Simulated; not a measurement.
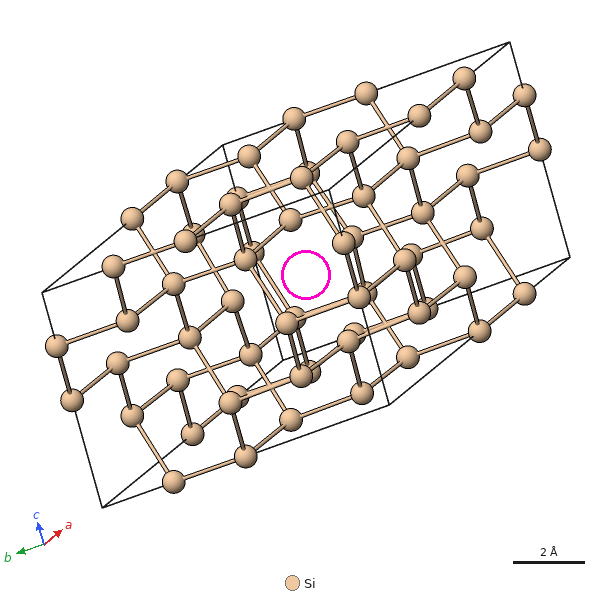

Structure drawing (ball-and-stick), viewed from a general direction. Atoms at the boundary of the supercell (the box) are drawn once for each face, edge or corner they touch. The host is Si, in a cell of 32 sites, and the cell carries a charge of +2. A ring marks the defect's site.

Question: Which defect is modelled here, and what are its neighbours?

Answer: A silicon vacancy. Around the empty site lie four Si at about 2.4 Å.

Results below were computed with DFT PBEsol, scalar-relativistic, plane waves, PAW; the settings were wavefunction cutoff 420 eV, 3×3×3 k-mesh, Gaussian smearing of 0.02 eV, collinear spins.

Question: Does a spin moment come with the defect?

Answer: No net moment.

The atoms were relaxed in the host's cell with the program, DFT PBEsol, scalar-relativistic, plane waves, PAW.

Time and hardware: a run of the PBEsol relaxation behind this (31 atoms in its input) took 50 s (wall time) on 4 threads of Arm Neoverse V1, with a peak memory of 1.5 GiB. The machine was shared with other jobs. The program was a development build.
